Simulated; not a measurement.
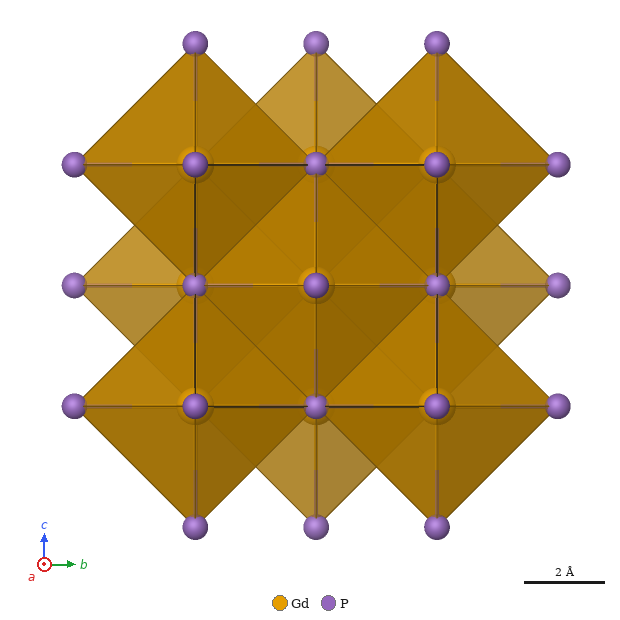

The image is a polyhedral drawing of a crystal, viewed along the a axis. The edges of the conventional unit cell are marked. Some neighbours outside the box are added.

The box has a = 6.065 Å, b = 6.065 Å, c = 6.065 Å, α = 90.00°, β = 90.00°, γ = 90.00°.

The composition is GdP.

Question: To which lattice type does it belong?

Answer: Face-centred cubic.

Question: How many neighbours does Gd have, and of what kind?

Answer: Six P in an octahedral arrangement at about 3.0 Å.

Question: Give the coordination environment of P.

Answer: Each P has six Gd in an octahedral arrangement at about 3.0 Å.

Question: Does the bonding give isolated units, chains, sheets or a framework?

Answer: The bonds build a three-dimensional framework.

Question: What are the polyhedra, and do they share corners, edges or faces?

Answer: The polyhedra are GdP6 octahedra; they share corners and edges.

Origin of the cell: a structure listed in the Materials Project. The cell was then strained or its atoms displaced on purpose. It went into a calculation with the program.

At this level of theory the cell isn't at rest (stretched, at -10 GPa), so its distances can differ from those at equilibrium, the more so the softer the solid.

The run behind this (2 atoms in its input) took 5.7 s of wall time on one thread of Arm Neoverse V2, with a peak memory of 0.4 GiB. Launch command: `dft run input.yaml --threads 1 --pin off --max-ram 3072MiB --backend cpu --events-out ev --progress --plain --runs-dir out`. The host was shared, so the time is rough. The program was a development build.
